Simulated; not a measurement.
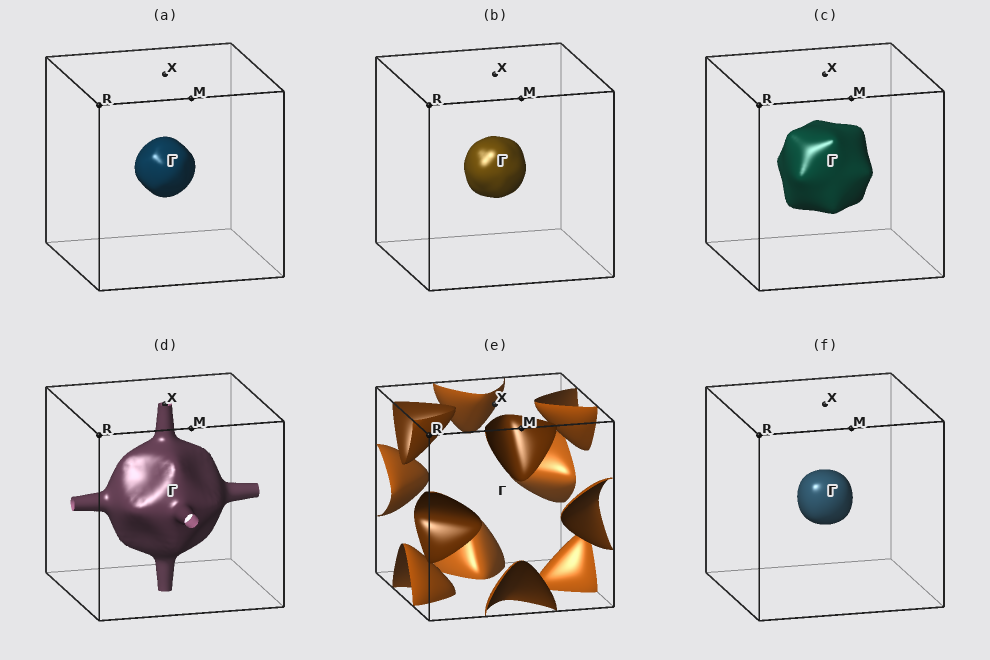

A computed Fermi surface in the first Brillouin zone. Each panel holds one band. The brighter face of a sheet looks towards empty states. Six of 13 bands are drawn.

> Which lattice has this zone with these labels?

Simple cubic.

> What do the sheets look like?

Panel (a): one hole pocket centred at Γ (1.5 % of the zone).
Panel (b): one hole pocket centred at Γ (1.8 % of the zone).
Panel (c): one hole pocket centred at Γ (6.1 % of the zone).
Panel (d): an open hole network that joins neighbouring zones in all directions (12 % of the zone).
Panel (e): three electron pockets centred at M (each 4.4 % of the zone).
Panel (f): one hole pocket centred at Γ (1.4 % of the zone).
A pocket cut by a face of the zone is counted once with the part on the opposite face.

The surface was computed for CrIr3 in space group Pm-3m; other compounds with the same structure and electron count can look alike.

Method: DFT PBE, scalar-relativistic, plane waves, PAW; levels and slopes on a dense k mesh at the converged density. Collinear spin polarisation. k mesh for the levels: 30×30×30. Unrelaxed database geometry. The cell comes from a database of computed structures, not from a measurement.

The run ends with a net moment of 1.1 μB a cell, the order reached from its starting moments, not necessarily the lowest. Spin-orbit coupling is left out; with Ir it can split, shift or remove sheets. Necks and pockets thinner than about two mesh steps aren't resolved, so separate pockets may in truth be joined.

Time and hardware: the run behind this (4 atoms in its input) needed 2.7 min of wall time on one thread of Arm Neoverse V1, with a peak memory of 1.5 GiB. The command was `dft run input.yaml --threads 1 --pin off --max-ram 3072MiB --backend cpu --events-out ev --progress --plain --runs-dir out`. The host was shared, and the program was a development build.
